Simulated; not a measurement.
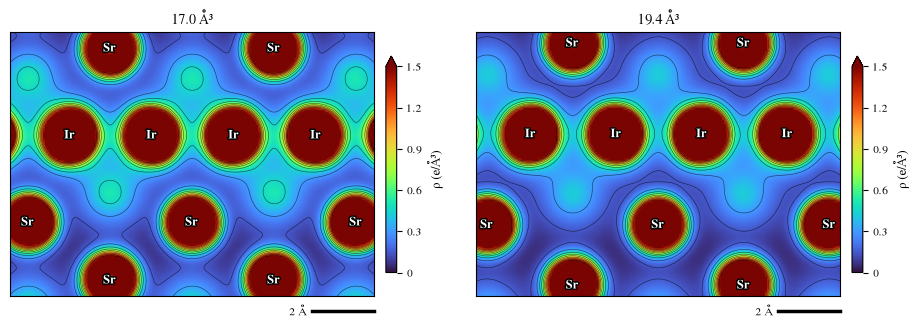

SrIr2. The valence pseudo-density of cells scaled evenly to different volumes (given per atom above each panel), on the (11̄0) plane of each (indices in the axes of the cell below), at one length scale and on one colour scale.

Computed without spin polarisation.

The calculation used DFT PBE, scalar-relativistic, plane waves, PAW.

In a PAW calculation such maps are meaningful between the atoms, not at the nuclei.

The largest cell:

```xyz
6
Lattice="0.0000 3.8728 3.8728 3.8728 0.0000 3.8728 3.8728 3.8728 0.0000" Properties=species:S:1:pos:R:3 pbc="T T T"
Sr    0.0000    0.0000    0.0000
Sr    1.9364    1.9364    1.9364
Ir    4.8410    4.8410    4.8410
Ir    4.8410    2.9046    2.9046
Ir    2.9046    2.9046    4.8410
Ir    2.9046    4.8410    2.9046
```

| volume (Å³/atom) | Ir–Ir contact in the plane (Å) | ρ at its midpoint (e/Å³) | pressure (GPa) | 
| --- | --- | --- | --- |
| 17.04 | 2.624 | 0.510 | 25.6 | 
| 18.20 | 2.683 | ? | ? | 
| 19.36 | 2.738 | 0.421 | 0.0 | 

Question: Estimate the missing row, and compare with the calculation.

Answer: Over the known rows ln ρ falls by 1.68 per Å of Ir–Ir distance (the line through the two), which gives 0.462 e/Å³ at 2.683 Å; the calculation gives 0.459 e/Å³. For the pressure, a straight line in volume between the neighbouring rows gives 12.8 GPa; the calculation gives 10.6, lower because pressure rises ever faster on compression.

Run times: 3 timed runs behind this (PBE single point; inputs of 6 atoms) took 4.4 to 32 s of wall time each, on 2 threads of Arm Neoverse V2. Launch command: `dft run input.yaml --threads 2 --pin off --max-ram 5120MiB --backend cpu --events-out ev --progress --plain --runs-dir out`. The hosts were shared with other jobs. The program was a development build.
